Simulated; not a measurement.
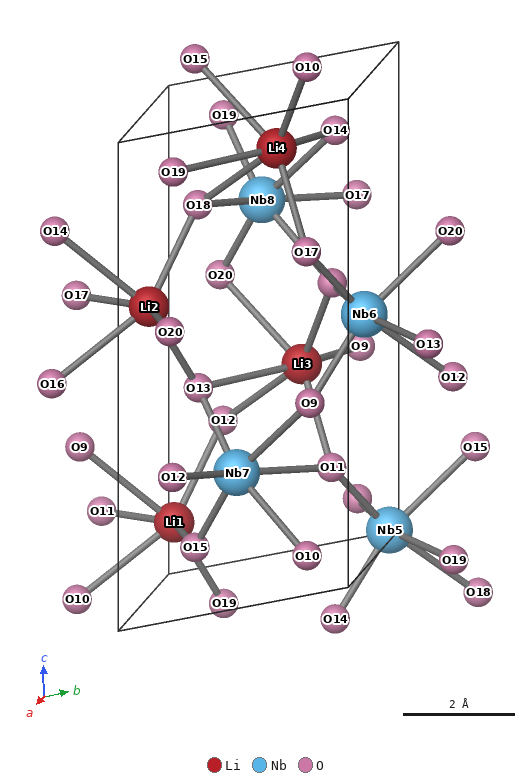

*The structure as given in the input (ball-and-stick view of the cell of the calculation, seen slightly off an axis; bonded neighbours outside the cell are drawn too; atoms are numbered from 1 in the order of the input). An atom can appear more than once, as a periodic image.*

Near neighbours in the periodic cell (some may lie outside the picture): Li has 6 O at 2.08 to 2.27 Å; Nb has 6 O at 1.88 to 2.16 Å; O has 2 Li at 2.08 to 2.27 Å and 2 Nb at 1.88 to 2.16 Å.

**Band-structure calculation of LiNbO3 (part 1 of 2)**

The run: band-structure calculation of LiNbO3 (R3c, 20 atoms in the cell). Method and program: DFT PBEsol, scalar-relativistic, plane waves, PAW, no spin polarisation.

The structure derives from a Materials Project entry. Figures and captions count atoms from 1; the log counts them from 0 in places.

## Log
```
Warning: at least one further symmetry operation maps every atom of the structure, as the run holds it, onto an atom to within 2.84e-5 (fractional), and is not used: no operation is sought that the atoms, as the run holds them, miss by more than 2.00e-5, twice crystal.symmetry.tolerance (1.0e-5). The run uses 1 unitary operations. The run imposes no operation that its atoms and lattice do not hold. Figures that only the operations left out would make equal are not made equal, and some can differ by far more than the structure misses those operations by: interpolated phonon frequencies and what the tetrahedron methods give by atom among them (crystal.symmetry.tolerance lists what is known). If the more symmetric structure is meant (of a frozen-density pass: in the run whose state it reads), write the positions to more decimals or symmetrise them. If the atoms are displaced on purpose, the operation is rightly left out
scf.n_extra_bands = 50 over 68 filled bands (N_el = 136.0): the run solves 118 bands
Engine: dft, x86_64-unknown-linux-gnu
Pseudopotentials: kind: paw
Pseudopotential: Li, paw, valence charge 3, recommended cutoff 420 eV (normal), Li.paw
Pseudopotential: Nb, paw, valence charge 13, recommended cutoff 420 eV (normal), Nb.paw
Pseudopotential: O, paw, valence charge 6, recommended cutoff 420 eV (normal), O.paw
Functional definition: PBEsol
  exchange = pbesol_x
  correlation = pbesol_c
Crystal: 20 atoms, lattice volume = 217.937 Å³
Basis set: ecut = 420 eV, 4269 PW (Γ), exchange–correlation on 72×80×128 points (8 copies of the dense FFT grid, shifted against one another)
Bands: 118, of which v1, the nominal top of the filled ones, is band 68 counted from 1 (67 counted from 0)
Symmetry: 1 space group operations
Space group: P1 (ITA 1), of the structure as read, at distance tolerance 6.0e-5 Å
k-points: 76 of 144 (time reversal used)
Non-local potential: Li, projectors of the file, l = 0: 3, l = 1: 2, l = 2: 1
Non-local potential: Nb, projectors of the file, l = 0: 3, l = 1: 2, l = 2: 2, l = 3: 1
Non-local potential: O, projectors of the file, l = 0: 2, l = 1: 2, l = 2: 1
PAW form: soft (Blöchl's): semilocal exchange-correlation on the pseudo side does not see the compensation charge
PAW frozen core: Nb, regenerated for the run's functional, and the local potential with it (the file was generated under x = pbe(κ = 0.804, μ = 0.2195149727645171), c = pbe(β = 0.06672455060314922))
PAW frozen core: O, regenerated for the run's functional, and the local potential with it (the file was generated under x = pbe(κ = 0.804, μ = 0.2195149727645171), c = pbe(β = 0.06672455060314922))
PAW one-centre angular grid: Li, 110 points (default); XC on 64 Gauss nodes
PAW one-centre angular grid: Nb, 590 points (default); XC on 64 Gauss nodes
PAW one-centre angular grid: O, 110 points (default); XC on 64 Gauss nodes
Initial density: superposition of atomic densities (neutral atoms: chi_scale 0, normalization atom), corrected by the library's trained network
Initial wavefunctions: pseudopotential atomic-orbital guess
Functional: x = pbesol(κ = 0.804, μ = 0.12345679012345678), c = pbesol(β = 0.046)
SCF iter   1: F=—  HF=-25545.769312 eV  |F-HF|=—  |Δ(HF+E_count)|=         —  Δρ=1.71e-2  dr2=5.54e-1  ethr=1.77e-3  ⟨swp⟩=6.0  Hψ=40526  notcnv=0  defer=672
preconditioner: auto → Resta (q_TF=auto, 2.522 Å⁻¹)  ε∞=3.3  [insulator: Δε(μ)=3.325 eV  Ē_g=16.170 eV  σ=0.020 eV  W_gap=1.00  n_scr=56 (ndim 8)  ℏωp=24.6 eV  f_vac=0.021  D(μ)=0.00/eV (n_scr^D=0)  ε∞_Penn≈3.3]
SCF iter   2: F=—  HF=-25545.671201 eV  |F-HF|=—  |Δ(HF+E_count)|=   9.81e-2  Δρ=7.21e-3  dr2=1.15e-1  ethr=4.07e-4  ⟨swp⟩=2.4  Hψ=13024  notcnv=0  defer=3384
SCF iter   3: F=—  HF=-25545.648029 eV  |F-HF|=—  |Δ(HF+E_count)|=   2.32e-2  Δρ=1.59e-3  dr2=4.62e-3  ethr=8.49e-5  ⟨swp⟩=2.0  Hψ=8736  notcnv=0  defer=3384
SCF iter   4: F=—  HF=-25545.647546 eV  |F-HF|=—  |Δ(HF+E_count)|=   4.83e-4  Δρ=3.28e-4  dr2=1.56e-4  ethr=3.40e-6  ⟨swp⟩=2.0  Hψ=10864  notcnv=0  defer=3384
SCF iter   5: F=—  HF=-25545.647597 eV  |F-HF|=—  |Δ(HF+E_count)|=   5.08e-5  Δρ=6.06e-5  dr2=1.27e-5  ethr=1.15e-7  ⟨swp⟩=2.1  Hψ=8239  notcnv=0  defer=3384
SCF iter   6: F=—  HF=-25545.647764 eV  |F-HF|=—  |Δ(HF+E_count)|=   1.66e-4  Δρ=1.59e-5  dr2=4.98e-7  ethr=9.33e-9  ⟨swp⟩=2.2  Hψ=9277  notcnv=0  defer=3384
SCF iter   7: F=—  HF=-25545.647764 eV  |F-HF|=—  |Δ(HF+E_count)|=   4.52e-7  Δρ=1.44e-5  dr2=4.78e-7  ethr=7.35e-11  ⟨swp⟩=14.8  Hψ=65790  notcnv=0
SCF iter   8: F=-25545.647764 eV  HF=-25545.647764 eV  |F-HF|=2.49e-9  |Δ(HF+E_count)|=   8.17e-8  Δρ=2.79e-6  dr2=1.33e-8  ethr=7.35e-11  ⟨swp⟩=5.8  Hψ=39063  notcnv=0
SCF 1 converged in 8 iterations: F = -25545.647764 eV  dr2 = 1.33e-8
  greatest PAW one-centre occupation: 1.000 electrons in one spin orbital (limit 2), on the Li atom at site 0 (counted from 0), in its partial waves of l = 0
NSCF: frozen V_eff on 73 k-points
NSCF: frozen V_eff on 244 k-points
SCF converged after 8 iterations
Free energy (F): -25545.647764 eV
Harris-Foulkes:  -25545.647764 eV  (|F-HF|=2.49e-9)
Internal energy: -25545.647764 eV  (E = F + TS)
E sigma→0 (E₀):  -25545.647764 eV
Fermi energy:    8.562056 eV
--- Per-component energies (eV) ---
  E_band       = -1095.550088
  E_kinetic    = 3754.070817
  E_local      = -8680.378423  (includes V_loc(G=0)·N_el)
  E_nonlocal   = 910.946977
  E_hartree    = 2923.235614
  E_xc         = -1613.991988
  E_vxc        = -2025.711238  (∫ρ·V_xc dr)
  E_paw        = -13969.781931  (= ΣΔE_a)
  E_vpaw       = -900.978522  (= ΣTr[D̂ρ^β])
  E_aug_tail   = 0.029375  (compensation charges beyond the density's cutoff)
  E_ewald      = -8870.956496
  E_core_change = 1.178291  (= ΣΔE_core)
  E_smearing   = -0.000000  (= −TS)
  E_closure    = -0.000000  (closes the sum)
  Σ components = -25545.647764   (vs F -25545.647764, Δ=0.00e0)
--- Forces (eV/Å), atoms counted from 1 ---
  atom   1  Li     0.00001637    -0.01028847     0.00336244
  atom   2  Li    -0.00000872    -0.01049322     0.00330536
  atom   3  Li    -0.00002464    -0.01042207     0.00317039
  atom   4  Li    -0.00006609    -0.01034509     0.00339588
  atom   5  Nb    -0.00055696     0.02122505    -0.00672100
  atom   6  Nb    -0.00000069     0.02161523    -0.00716939
  atom   7  Nb    -0.00007973     0.02124048    -0.00753944
  atom   8  Nb    -0.00000615     0.02162751    -0.00643110
  atom   9  O     -0.15806741     0.01373491     0.05519503
  atom  10  O      0.12828745     0.02933366     0.10466886
  atom  11  O      0.03017905    -0.05399536    -0.15598774
  atom  12  O     -0.12787922     0.02929687     0.10488093
  atom  13  O     -0.03033435    -0.05398759    -0.15593105
  atom  14  O     -0.15805312     0.01337450     0.05500612
  atom  15  O      0.15833754     0.01362400     0.05511569
  atom  16  O      0.12800532     0.02927161     0.10466099
  atom  17  O      0.03021927    -0.05394670    -0.15632583
  atom  18  O     -0.12816485     0.02951082     0.10448817
  atom  19  O     -0.02994417    -0.05383033    -0.15635093
  atom  20  O      0.15815939     0.01348005     0.05519376
  max |Σ_I F_I| component: 2.59e-5 eV/Å
--- Stress (GPa, compression-positive) ---
       -5.114553       0.000033      -0.000251
        0.000033      -5.166972       0.015996
       -0.000251       0.015997      -5.119640
  P = ⅓ Tr σ = -5.1337 GPa (-51.337 kbar)
--- Band table (eV; the first three rows and the last of 76) ---
  k-point 0: bands = ["-47.2439", "-47.2372", "-47.2372", "-47.2306", "-35.1269", "-35.1257", "-35.1257", "-35.1244", "-23.5897", "-23.5897", "-23.5238", "-23.5237", "-23.5198", "-23.5197", "-23.5017", "-23.4459", "-23.4458", "-23.4162", "-23.4162", "-23.3313", "-9.9848", "-9.3078", "-9.3077", "-9.2027", "-9.2027", "-8.8792", "-8.8791", "-8.7943", "-8.7942", "-8.4781", "-8.2699", "-8.2698", "2.4832", "2.4832", "2.6346", "2.7234", "2.7235", "2.8649", "2.8649", "3.1328", "3.1332", "3.5694", "3.6135", "3.6139", "4.0615", "4.0620", "4.6296", "4.6299", "4.7168", "4.7835", "4.7836", "5.0481", "5.0482", "5.6020", "5.8782", "5.8786", "6.0911", "6.1025", "6.1026", "6.3078", "6.3637", "6.3639", "6.5071", "6.5072", "6.5869", "6.5870", "6.8025", "6.8026", "10.3536", "10.3543", "10.6149", "10.6152", "10.8189", "11.4316", "11.4319", "11.6443", "11.6444", "11.8793", "11.8793", "12.0129", "13.7732", "14.2959", "14.2961", "14.8185", "14.8189", "15.7150", "15.7155", "16.5119", "16.5121", "16.6590", "16.6594", "16.9685", "18.1849", "18.1849", "19.2773", "19.2775", "19.3351", "19.5954", "19.5958", "19.7645", "20.2716", "20.2717", "20.5350", "20.5352", "21.1787", "21.3487", "21.3491", "22.2894", "22.2897", "22.8606", "22.8608", "23.1564", "23.1566", "23.6325", "23.6355", "23.6357", "24.1525", "24.5304"]
  k-point 1: bands = ["-47.2434", "-47.2397", "-47.2346", "-47.2311", "-35.1268", "-35.1262", "-35.1252", "-35.1245", "-23.5852", "-23.5845", "-23.5505", "-23.5470", "-23.4951", "-23.4951", "-23.4920", "-23.4522", "-23.4517", "-23.4487", "-23.3837", "-23.3378", "-9.9253", "-9.4984", "-9.2760", "-9.2748", "-9.0662", "-9.0387", "-8.8350", "-8.6736", "-8.6207", "-8.5165", "-8.3290", "-8.3161", "2.4115", "2.4812", "2.5923", "2.7430", "2.7575", "2.8599", "2.8923", "3.1000", "3.4561", "3.5247", "3.6119", "3.7079", "3.7371", "4.0969", "4.4630", "4.5290", "4.6164", "4.6752", "4.8012", "5.2339", "5.5344", "5.5578", "5.7546", "5.9201", "5.9854", "6.2308", "6.2450", "6.3117", "6.3197", "6.3486", "6.3655", "6.4861", "6.5713", "6.6981", "6.7223", "6.7401", "10.3791", "10.3887", "10.4427", "10.6910", "10.7877", "11.2293", "11.3434", "11.8248", "11.8511", "11.8622", "11.9804", "12.0036", "13.9671", "14.2670", "14.3467", "14.5180", "14.8408", "15.1397", "16.1354", "16.2624", "16.4619", "16.4870", "17.1318", "17.3683", "18.1053", "18.3584", "18.9368", "19.0909", "19.2599", "19.6229", "19.8455", "19.9089", "19.9946", "20.2091", "20.4051", "20.4851", "21.1545", "21.5632", "21.6730", "21.7688", "22.4833", "22.8449", "22.9846", "23.0180", "23.2753", "23.5010", "23.6387", "23.9957", "24.2077", "24.5651"]
```

Timing: the PBEsol single point behind this (20 atoms in its input) took 4.8 min of wall time on 4 threads of Intel Xeon at 2.7 GHz, with a peak memory of 3.6 GiB. Command: `dft run input.yaml --threads 4 --pin off --max-ram 10240MiB --backend cpu --events-out ev --progress --plain --runs-dir out`. The host was shared, so the time is rough. The program was a development build.
